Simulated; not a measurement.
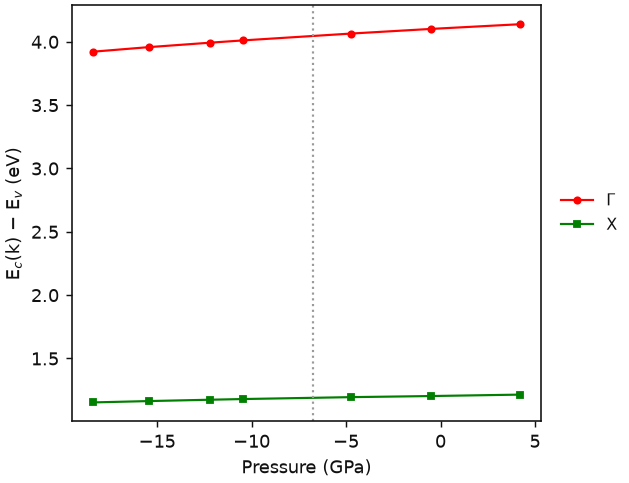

Lowest conduction level at Γ, counted from the valence-band top at Γ, and the lowest one over the whole k mesh, at X. One run is left out (dotted line).

System: antifluorite-type Be₂C, space group Fm-3m (No. 225), 3 atoms in the primitive cell. The cell is scaled uniformly. Computed with an electronic-structure code: LDA, built-in PAW set, no spin polarisation, no spin-orbit coupling, 14×14×14 k mesh, 420 eV cutoff.

```csv
pressure,Γ (eV),X (eV),volume (Å³/atom)
−18.4 GPa,3.92,1.15,7.17
−15.4 GPa,3.96,1.16,7.04
−12.2 GPa,3.99,1.17,6.90
−10.5 GPa,4.01,1.18,6.83
−4.8 GPa,4.06,1.19,6.63
−0.5 GPa,4.10,1.20,6.49
4.2 GPa,4.14,1.21,6.36
```

Q: Fill in the row for −6.8 GPa.

A: Fits through the other points give 4.04 eV at Γ and 1.19 eV at X (straight lines). The run itself gives 4.05 and 1.19 eV, within 0.01 eV of the estimates.

Q: What are the pressure coefficients?

A: Straight lines through the points have slopes of +10 at Γ and +3 at X (meV per GPa).

The PAW data sets were made with another functional. LDA, GGA and most meta-GGA functionals understate gaps. The lowest empty level at Γ is threefold here, not the s-like one.

Cost: 8 timed runs behind this (inputs of 3 atoms) took 1.5 to 1.9 s of wall time each (median 1.7 s), on one thread of Arm Neoverse V2 or Intel Xeon Platinum 8488C (Sapphire Rapids). The hosts were shared, so the times are rough. The program was a development build.
